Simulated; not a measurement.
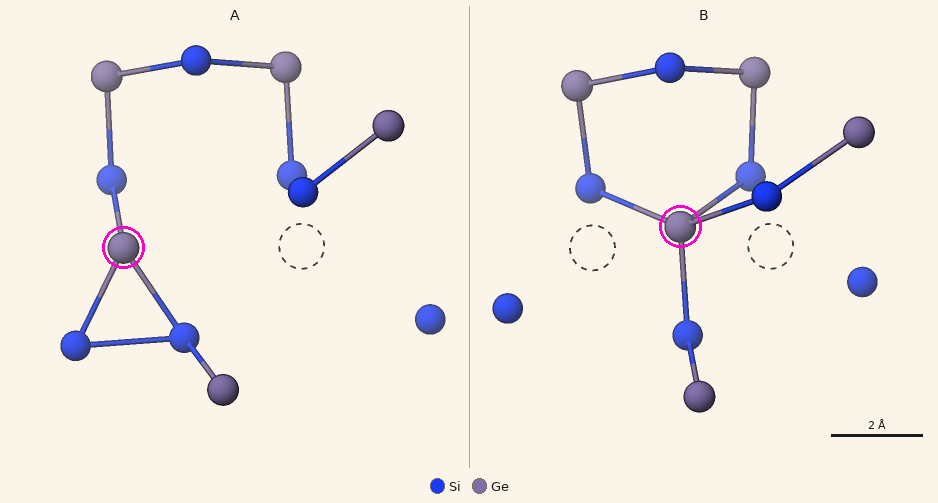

A vacancy jump of germanium in SiGe (P6_3mc phase), in a neutral cell with 15 atoms, whose images lie 7.6 Å apart. One frame is the relaxed vacancy; in the other the neighbouring Ge atom (ringed) was set half-way along its jump of 3.94 Å and all atoms were relaxed in the symmetry of that start. Dashed circles mark empty sites. The picture is a ball-and-stick view of the slice 3.8 Å thick through the jump, out to 5.2 Å from its middle, seen across the jump.

The calculation used DFT PBE, scalar-relativistic, plane waves, PAW. Settings: plane-wave cutoff 420 eV; k-point mesh 4 × 4 × 4; occupations gaussian; smearing width 0.05 eV; no spin polarisation; atoms relaxed in a fixed cell; force threshold 0.02 eV/Å.

Q: What does the half-way point cost?

A: Frame B is the half-way start after relaxation. It lies 2.26 eV above the relaxed vacancy. The atom stays half-way, bowed 0.60 Å off the straight line. The symmetry of the start was kept and can hold it there, so for a path with one hump at the middle this is the barrier or an upper bound to it. There it has 5 Si as nearest neighbours, the closest at 2.41 Å. The gap on the mesh is 0.20 eV with the relaxed vacancy and 0.00 eV half-way.

Limits of the set-up: the periodic images lie only 7.6 Å apart, so the values are limited by the cell's size.

Of two of the runs behind this (PBE relaxation; inputs of 15 atoms), the shorter needed 2.3 min of wall time and the longer 3.9 min, on 4 threads of Arm Neoverse V2. Launch command: `dft run input.yaml --threads 4 --pin off --max-ram 9216MiB --backend cpu --events-out ev --progress --plain --runs-dir out`. The hosts were shared, so the times are rough. The program was a development build.
